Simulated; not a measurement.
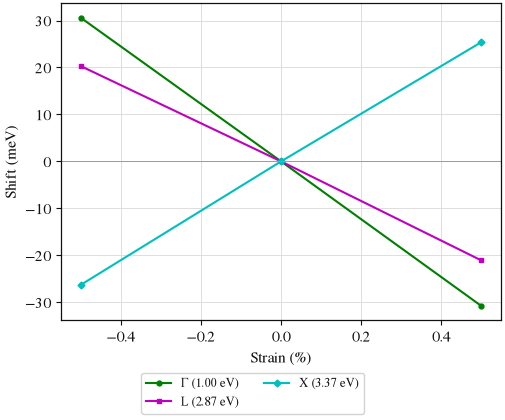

Shifts of the lowest conduction level at the points named, against the centre of the valence top at Γ (unstrained energies in the legend).

System: zincblende CdS, space group F-43m (No. 216), 2 atoms in the primitive cell, in a cell relaxed beforehand; cubic a = 5.825 Å. Here all lengths are changed by ±0.5 %, and the atoms are carried along without relaxing. Level of theory: PBEsol, all-electron LAPW, spin-orbit coupling, no magnetisation, 6×6×6 k mesh, fixed occupations.

Q: How fast does each conduction level move?

A: For each 1 % of strain: −61 meV at Γ, −41 meV at L and +52 meV at X. Over dlnV = 3 % that gives deformation potentials of −2.0 eV at Γ, −1.4 eV at L and +1.7 eV at X, against the valence top.

LDA, GGA and most meta-GGA functionals understate gaps. The usual form of CdS is wurtzite, though both occur.

Run times: 3 timed runs behind this (inputs of 2 atoms) needed 47 s of wall time each, on one thread of Arm Neoverse V2. The hosts were shared, and the program was a development build.
